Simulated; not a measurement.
Band-structure calculation, with input and output: Zr5Al4 (part 1 of 2)

The run: band-structure calculation of Zr5Al4 (18 atoms in the cell). Method and program: DFT r2SCAN, scalar-relativistic, plane waves, PAW, no spin polarisation.

The structure derives from a Materials Project entry. Figures and captions count atoms from 1; the log counts them from 0 in places.

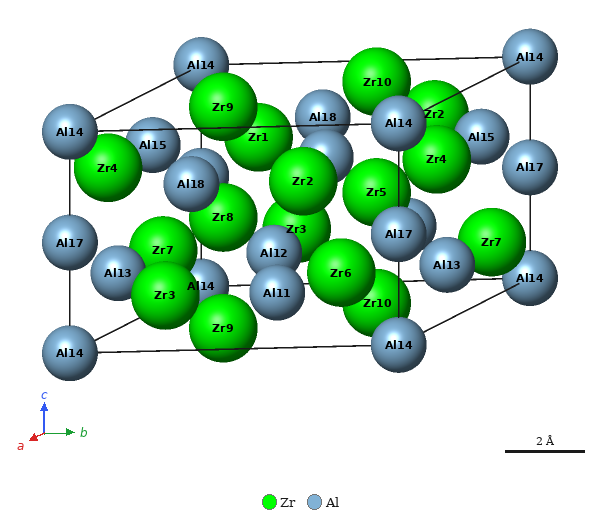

The structure (spheres-only view of the cell of the calculation, seen slightly off an axis; atoms are numbered from 1 in the order of the input).

## Input file
```yaml
crystal:
  lattice:
    - [8.4437309782, 0.0, 0.0]
    - [-4.2218654891, 7.3124855298, 0.0]
    - [0.0, 0.0, 5.7912008162]
  atoms:
    - { symbol: Zr, position: [0.2902994074, 0.2902994074, 0.75] }
    - { symbol: Zr, position: [0.0, 0.7097005926, 0.75] }
    - { symbol: Zr, position: [0.0, 0.2902994074, 0.25] }
    - { symbol: Zr, position: [0.7097005926, 0.0, 0.75] }
    - { symbol: Zr, position: [0.3333333333, 0.6666666667, 0.5] }
    - { symbol: Zr, position: [0.7097005926, 0.7097005926, 0.25] }
    - { symbol: Zr, position: [0.2902994074, 0.0, 0.25] }
    - { symbol: Zr, position: [0.6666666667, 0.3333333333, 0.5] }
    - { symbol: Zr, position: [0.6666666667, 0.3333333333, 0.0] }
    - { symbol: Zr, position: [0.3333333333, 0.6666666667, 0.0] }
    - { symbol: Al, position: [0.0, 0.6305451178, 0.25] }
    - { symbol: Al, position: [0.3694548822, 0.3694548822, 0.25] }
    - { symbol: Al, position: [0.6305451178, 0.0, 0.25] }
    - { symbol: Al, position: [0.0, 0.0, 0.0] }
    - { symbol: Al, position: [0.3694548822, 0.0, 0.75] }
    - { symbol: Al, position: [0.6305451178, 0.6305451178, 0.75] }
    - { symbol: Al, position: [0.0, 0.0, 0.5] }
    - { symbol: Al, position: [0.0, 0.3694548822, 0.75] }
basis:
  ecutwfc: 500
  ecutrho_ratio: 4
kpoints:
  mp_grid: { grid: [6, 6, 6] }
  band_path:
    path:
      - [[0.0, 0.0, 0.0], [0.5, 0.0, 0.0], [0.33333333, 0.33333333, 0.0], [0.0, 0.0, 0.0], [0.0, 0.0, 0.5], [0.5, 0.0, 0.5], [0.33333333, 0.33333333, 0.5], [0.0, 0.0, 0.5]]
      - [[0.5, 0.0, 0.5], [0.5, 0.0, 0.0]]
      - [[0.33333333, 0.33333333, 0.5], [0.33333333, 0.33333333, 0.0]]
    npoints: 10
hamiltonian:
  xc: r2scan
scf:
  occupations: { method: gaussian, width: 0.05 }
  n_extra_bands: 75
output:
  forces: true
  stress: true
  eigenvalues: true
  populations: true
  dos: { projected: true, de: 0.02, nscf_kmesh: { grid: [9, 9, 9] } }
  bader: false
```

Command:
```bash
dft run input.yaml --threads 4 --pin off --max-ram 10240MiB --backend cpu --events-out ev --progress --plain --runs-dir out
```

## What the program printed
```
scf.n_extra_bands = 75 over 72 filled bands (N_el = 144.0): the run solves 147 bands
Engine: dft, x86_64-unknown-linux-gnu
Pseudopotentials: kind: paw
Pseudopotential: Zr, paw, valence charge 12, recommended cutoff 500 eV (meta_gga), Zr.paw
Pseudopotential: Al, paw, valence charge 3, recommended cutoff 500 eV (meta_gga), Al.paw
Functional definition: r2SCAN
  parameter k0 = 0.174
  parameter k1 = 0.065
  parameter a1 = 4.9479
  exchange = r2scan_x(k0 = k0, k1 = k1, a1 = a1)
  correlation = r2scan_c
Crystal: 18 atoms, lattice volume = 357.576 Å³
Basis set: ecut = 500 eV, 9093 PW (Γ), exchange–correlation on 256×256×180 points (64 copies of the dense FFT grid, shifted against one another)
Bands: 147, of which v1, the nominal top of the filled ones, is band 72 counted from 1 (71 counted from 0)
Symmetry: 24 space group operations
Space group: P63/mcm (ITA 193), of the structure as read, at distance tolerance 7.1e-5 Å
k-points: 28 of 216
Non-local potential: Zr, projectors of the file, l = 0: 3, l = 1: 2, l = 2: 2, l = 3: 2
Non-local potential: Al, projectors of the file, l = 0: 2, l = 1: 2, l = 2: 1
PAW form: soft (Blöchl's): semilocal exchange-correlation on the pseudo side does not see the compensation charge
PAW frozen core: Zr, regenerated for the run's functional (the file was generated under x = pbe(κ = 0.804, μ = 0.2195149727645171), c = pbe(β = 0.06672455060314922))
PAW frozen core: Al, regenerated for the run's functional (the file was generated under x = pbe(κ = 0.804, μ = 0.2195149727645171), c = pbe(β = 0.06672455060314922))
PAW one-centre angular grid: Zr, 590 points (default); XC on 160 Gauss nodes
PAW one-centre angular grid: Al, 302 points (default); XC on 160 Gauss nodes
Initial density: superposition of atomic densities (neutral atoms: chi_scale 0, normalization atom), corrected by the library's trained network
Initial wavefunctions: pseudopotential atomic-orbital guess
Functional: x = r2scan, c = r2scan; τ floored in thin density (d = 2e-4 eV/Å³)
SCF iter   1: F=—  HF=-46281.587043 eV  |F-HF|=—  |Δ(HF+E_count)|=         —  Δρ=8.25e-3  dr2=7.48e-1  dr2_τ=1.10e-1  ethr=1.77e-3  ⟨swp⟩=5.0  Hψ=16731  notcnv=0  defer=995
preconditioner: auto → Kerker (q_TF=auto, 2.345 Å⁻¹)  [metal: Δε(μ)=0.008 eV  Ē_g=8.657 eV  σ=0.050 eV  W_gap=0.09  n_scr=82 (ndim 8)  ℏωp=15.7 eV  f_vac=0.000  D(μ)=13.34/eV (n_scr^D=112)]
SCF iter   2: F=—  HF=-46281.844392 eV  |F-HF|=—  |Δ(HF+E_count)|=   2.57e-1  Δρ=5.13e-3  dr2=1.87e-1  dr2_τ=4.35e-3  ethr=5.19e-4  ⟨swp⟩=2.0  Hψ=4946  notcnv=0  defer=1900
SCF iter   3: F=—  HF=-46281.821703 eV  |F-HF|=—  |Δ(HF+E_count)|=   2.27e-2  Δρ=1.66e-3  dr2=4.55e-2  dr2_τ=4.87e-3  ethr=1.30e-4  ⟨swp⟩=2.0  Hψ=3208  notcnv=0  defer=1900
SCF iter   4: F=—  HF=-46281.817999 eV  |F-HF|=—  |Δ(HF+E_count)|=   3.70e-3  Δρ=4.54e-4  dr2=8.28e-4  dr2_τ=6.28e-5  ethr=3.16e-5  ⟨swp⟩=2.0  Hψ=2722  notcnv=0  defer=1900
SCF iter   5: F=—  HF=-46281.817965 eV  |F-HF|=—  |Δ(HF+E_count)|=   3.38e-5  Δρ=9.07e-5  dr2=5.39e-5  dr2_τ=9.78e-6  ethr=5.75e-7  ⟨swp⟩=2.0  Hψ=4190  notcnv=0  defer=1900
SCF iter   6: F=—  HF=-46281.818162 eV  |F-HF|=—  |Δ(HF+E_count)|=   1.97e-4  Δρ=2.35e-5  dr2=4.88e-6  dr2_τ=1.65e-7  ethr=3.74e-8  ⟨swp⟩=1.2  Hψ=3931  notcnv=0  defer=1900
SCF iter   7: F=—  HF=-46281.818162 eV  |F-HF|=—  |Δ(HF+E_count)|=   1.35e-7  Δρ=5.77e-6  dr2=2.15e-7  dr2_τ=5.33e-9  ethr=3.39e-9  ⟨swp⟩=2.0  Hψ=2770  notcnv=0  defer=1900
SCF iter   8: F=-46281.818162 eV  HF=-46281.818162 eV  |F-HF|=5.30e-9  |Δ(HF+E_count)|=   6.23e-9  Δρ=1.60e-6  dr2=1.46e-8  dr2_τ=6.21e-10  ethr=6.94e-11  ⟨swp⟩=13.1  Hψ=25653  notcnv=0
SCF 1 converged in 8 iterations: F = -46281.818162 eV  dr2 = 1.46e-8
  greatest PAW one-centre occupation: 0.989 electrons in one spin orbital (limit 2), on the Zr atom at site 9 (counted from 0), in its partial waves of l = 0
```

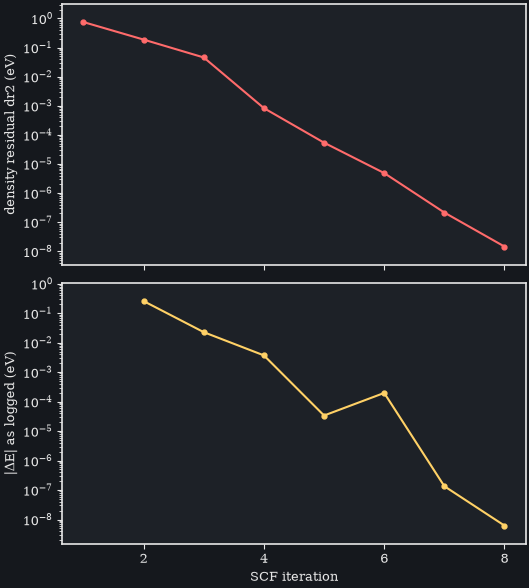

Convergence of the self-consistent field: density residual dr2 and size of the energy change against the SCF iteration. The residual falls at every step.

```
NSCF: frozen V_eff on 93 k-points
NSCF: frozen V_eff on 60 k-points
SCF converged after 8 iterations
Free energy (F): -46281.818162 eV
Harris-Foulkes:  -46281.818162 eV  (|F-HF|=5.30e-9)
Internal energy: -46281.798450 eV  (E = F + TS)
E sigma→0 (E₀):  -46281.808306 eV
Entropy (-TS):   -0.019711 eV (-1.095 meV/atom)
Fermi energy:    11.628128 eV
--- Per-component energies (eV) ---
  E_band       = -1148.100518
  E_kinetic    = 3505.108408
  E_local      = -7556.664741  (includes V_loc(G=0)·N_el)
  E_nonlocal   = 876.827177
  E_hartree    = 2544.267223
  E_xc         = -1849.576438
  E_vxc        = -2356.359627  (∫ρ·V_xc dr)
  E_paw        = -33496.595362  (= ΣΔE_a)
  E_vpaw       = -838.527602  (= ΣTr[D̂ρ^β])
  E_aug_tail   = 0.000087  (compensation charges beyond the density's cutoff)
  E_vtau       = 132.975638  (kinetic-family band-sum trace: ∫τ·v_τ [+ j·A + Jᵃ·Aᵃ] dr)
  E_ewald      = -10303.036522
  E_core_change = -2.128281  (= ΣΔE_core)
  E_smearing   = -0.019711  (= −TS)
  E_closure    = 0.000000  (closes the sum)
  Σ components = -46281.818162   (vs F -46281.818162, Δ=0.00e0)
--- Forces (eV/Å), atoms counted from 1 ---
  atom   1  Zr    -0.00007481    -0.00012957     0.00000000
  atom   2  Zr    -0.00007481     0.00012957     0.00000000
  atom   3  Zr     0.00007481    -0.00012957     0.00000000
  atom   4  Zr     0.00014962    -0.00000000     0.00000000
  atom   5  Zr    -0.00000000     0.00000000     0.00000000
  atom   6  Zr     0.00007481     0.00012957     0.00000000
  atom   7  Zr    -0.00014962     0.00000000     0.00000000
  atom   8  Zr     0.00000000    -0.00000000     0.00000000
  atom   9  Zr     0.00000000    -0.00000000    -0.00000000
  atom  10  Zr     0.00000000     0.00000000     0.00000000
  atom  11  Al     0.00001724    -0.00002987     0.00000000
  atom  12  Al     0.00001724     0.00002987     0.00000000
  atom  13  Al    -0.00003449     0.00000000     0.00000000
  atom  14  Al    -0.00000000     0.00000000     0.00000000
  atom  15  Al     0.00003449    -0.00000000     0.00000000
  atom  16  Al    -0.00001724    -0.00002987     0.00000000
  atom  17  Al    -0.00000000    -0.00000000     0.00000000
  atom  18  Al    -0.00001724     0.00002987     0.00000000
  max |Σ_I F_I| component: 1.23e-17 eV/Å
--- Stress (GPa, compression-positive) ---
       -0.066994      -0.000000       0.000000
       -0.000000      -0.066994       0.000000
        0.000000       0.000000      -0.066939
  P = ⅓ Tr σ = -0.0670 GPa (-0.670 kbar)
--- Band table (eV; the first three rows and the last of 28) ---
  k-point 0: bands = ["-38.6555", "-38.6454", "-38.6454", "-38.6394", "-38.6394", "-38.6369", "-38.3802", "-38.3751", "-38.2231", "-38.2229", "-16.3924", "-16.3920", "-16.1741", "-16.1741", "-16.1728", "-16.1343", "-16.1343", "-16.0797", "-16.0676", "-16.0517", "-16.0517", "-16.0115", "-16.0115", "-16.0092", "-16.0092", "-16.0027", "-16.0027", "-15.9606", "-15.9450", "-15.8368", "-15.6523", "-15.6523", "-15.6500", "-15.6500", "-15.5762", "-15.5762", "-15.5640", "-15.5640", "-15.0839", "-15.0816", "3.1565", "5.7075", "5.9710", "5.9710", "6.0010", "6.0010", "6.5940", "7.7093", "7.8440", "8.5747", "8.5747", "8.7526", "9.1805", "9.1805", "9.3340", "9.5472", "9.5472", "9.9147", "9.9147", "9.9413", "10.0953", "10.0953", "10.1394", "10.1394", "10.1759", "10.7690", "10.8489", "10.8489", "10.8993", "10.8993", "11.4102", "11.8383", "11.8383", "11.8829", "11.8829", "12.0077", "12.2355", "13.2956", "13.3493", "13.3493", "13.4196", "13.5575", "13.9025", "13.9025", "14.1891", "14.2299", "14.2299", "14.3370", "14.3370", "14.4515", "14.4515", "14.7422", "14.7422", "14.7637", "15.1201", "15.8155", "15.8155", "16.0406", "16.0406", "16.0749", "16.0749", "16.2921", "16.2921", "16.3971", "16.5708", "16.7045", "17.0683", "17.1364", "17.1364", "17.1544", "17.1544", "17.4600", "17.4600", "17.7383", "18.4013", "18.4013", "18.4286", "18.6785", "18.6785", "19.0695", "19.0695", "19.3274", "19.6282", "19.6282", "20.0956", "20.0956", "20.1921", "20.1921", "20.3470", "20.7390", "21.0192", "21.1947", "21.1947", "21.5176", "21.5176", "21.5980", "21.6578", "22.0224", "22.4636", "22.6688", "23.2257", "23.2257", "23.3457", "23.3457", "23.7828", "24.1597", "24.1597"]
```

Time and hardware: the r2SCAN single point behind this (18 atoms in its input) needed 3.1 min (wall time) on 4 threads of Intel Xeon at 2.7 GHz, with a peak memory of 4.5 GiB. The host was shared with other jobs. The program was a development build.
